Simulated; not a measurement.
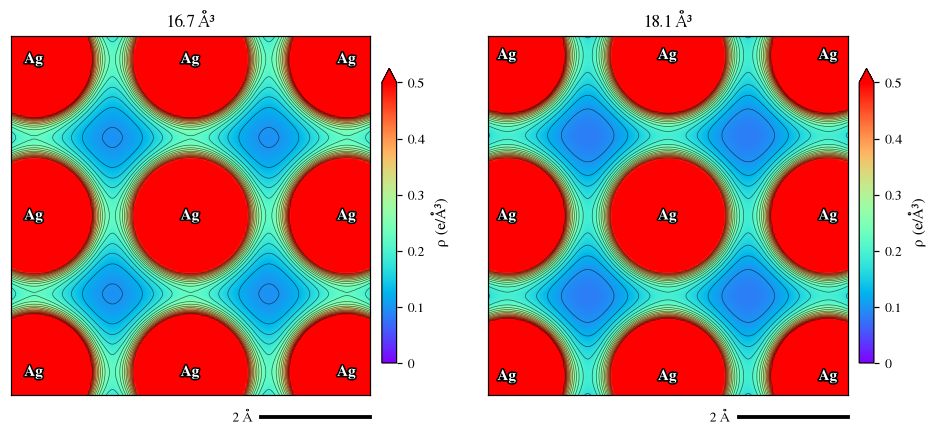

Ag. The valence charge density (pseudo) of cells scaled evenly to different volumes (given per atom above each panel), on the (101) plane of each (indices in the axes of the cell below), at one length scale and on one colour scale.

These are results of an electronic-structure code, Kohn-Sham DFT of a periodic cell, rPW86-PBE with rVV10, built-in PAW, not measurements.

In a PAW calculation such maps are meaningful between the atoms, not at the nuclei.

The largest cell:

```
Ag
1.0
     0.00000    2.08281    2.08281
     2.08281    0.00000    2.08281
     2.08281    2.08281    0.00000
Ag
1
Direct
  0.00000 0.00000 0.00000
```

| volume (Å³/atom) | Ag–Ag contact in the plane (Å) | ρ at its midpoint (e/Å³) | pressure (GPa) | 
| --- | --- | --- | --- |
| 16.71 | 2.869 | 0.220 | 9.0 | 
| 17.05 | 2.889 | ? | ? | 
| 18.07 | 2.946 | 0.190 | −0.1 | 

**Estimate the missing row, and compare with the calculation.**

Over the known rows ln ρ falls by 1.90 per Å of Ag–Ag distance (the line through the two), which gives 0.212 e/Å³ at 2.889 Å; the calculation gives 0.212 e/Å³. For the pressure, a straight line in volume between the neighbouring rows gives 6.7 GPa; the calculation gives 6.2, lower because pressure rises ever faster on compression.

Cost: 3 timed runs behind this needed 1 to 1.1 s of wall time each, on 2 threads of Arm Neoverse V1. Launch command: `dft run input.yaml --threads 2 --pin off --max-ram 5120MiB --backend cpu --events-out ev --progress --plain --runs-dir out`. The hosts were shared, so the times are rough. The program was a development build.
